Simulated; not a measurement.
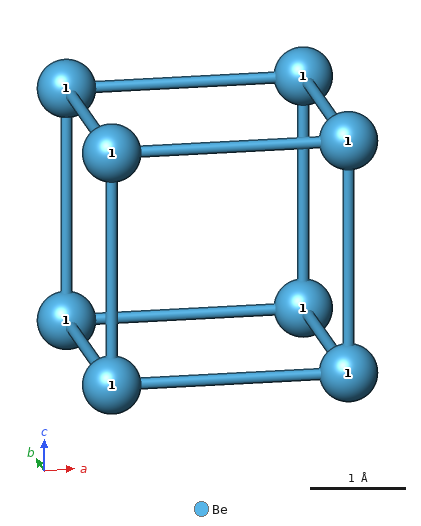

The starting point is a symmetric starting cell of Be (made from another compound by putting Be in place of Ca). Style: ball-and-stick. Shown: the cell of the calculation, slightly off an axis.

Theory: DFT PBEsol, scalar-relativistic, plane waves, PAW. (plane-wave cutoff 420 eV; k-point mesh 16 × 16 × 16; occupations gaussian; smearing width 0.1 eV; no spin polarisation)

The variant: All lengths are scaled by +3.2 % (volume +9.8 %), the atoms keeping their fractional coordinates. No relaxation follows. The starting cell wasn't computed here and needn't be at equilibrium, so the pressure needn't be due to the change alone.

Input file:
```yaml
crystal:
  lattice:
    - [2.6174817648, 0.0, 0.0]
    - [0.0, 2.6174817648, 0.0]
    - [0.0, 0.0, 2.6174817648]
  atoms:
    - { symbol: Be, position: [0.0, 0.0, 0.0] }
basis:
  ecutwfc: 420
kpoints:
  mp_grid: { grid: [16, 16, 16] }
hamiltonian:
  xc: pbesol
scf:
  occupations: { method: gaussian, width: 0.1 }
output:
  forces: true
  stress: true
  eigenvalues: true
  write_density: true
  write_potential: true
  elf: true
  volumetric_format: npy
```

Launched with:
```bash
dft run input.yaml --threads 1 --pin off --max-ram 1331MiB --backend cpu --events-out ev --progress --plain --runs-dir out
```

Predict the response.

Some distances before and after: Be–Be 2.537 → 2.617 Å. The space group stays Pm-3m (No. 221). The pressure is −16.3 GPa (not all of it need come from the change, since the unchanged cell can be under pressure at this level too). All forces vanish by symmetry.

Drawn alike, the variant:

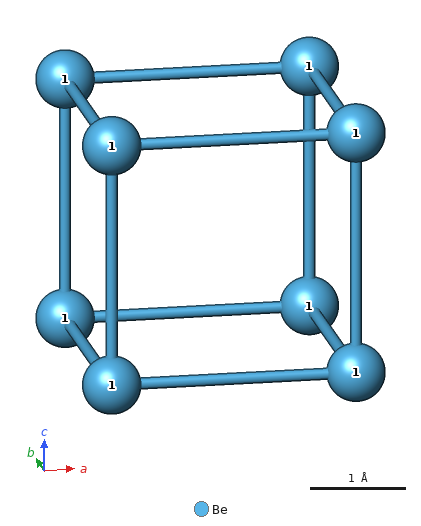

The PBEsol single point behind this took 3 s of wall time on one thread (processor not recorded). The program was a development build.
